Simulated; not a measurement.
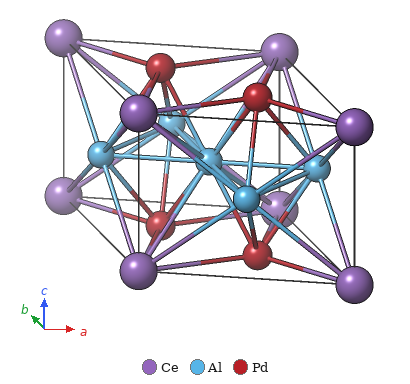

The crystal in a ball-and-stick representation, seen from a general direction. Lines trace the edges of the conventional unit cell.

The cell is given by a = 5.59 Å, b = 5.59 Å, c = 4.32 Å, α = 90.00°, β = 90.00°, γ = 120.00°.

The composition is CeAl3Pd2.

### Space group?

P6/mmm (No. 191), with Ce on 1a, Al on 3g and Pd on 2c.

### What is the name of this structure type?

CeCo₃B₂ type.

### What are the neighbours of Al?

Each Al has four Ce, four Al and four Pd (about 3.5 Å to Ce, 2.8 Å to Al, 2.7 Å to Pd).

### Is the bonded network molecular, chain-like, layered or three-dimensional?

The bonds build a three-dimensional framework.

Its origin is a structure as deposited in the Crystallography Open Database. It was relaxed at fixed volume with DFT PBE, scalar-relativistic, plane waves, PAW.

At this level of theory the run's own cell isn't at rest (stretched, at -6 GPa), so its distances can differ from those at equilibrium, the more so the softer the solid.

Time and hardware: the PBE fixed-volume relaxation behind this (6 atoms in its input) took 18 s on 4 threads of Arm Neoverse V2, with a peak memory of 0.63 GiB. The host was shared with other jobs. The program was a development build.
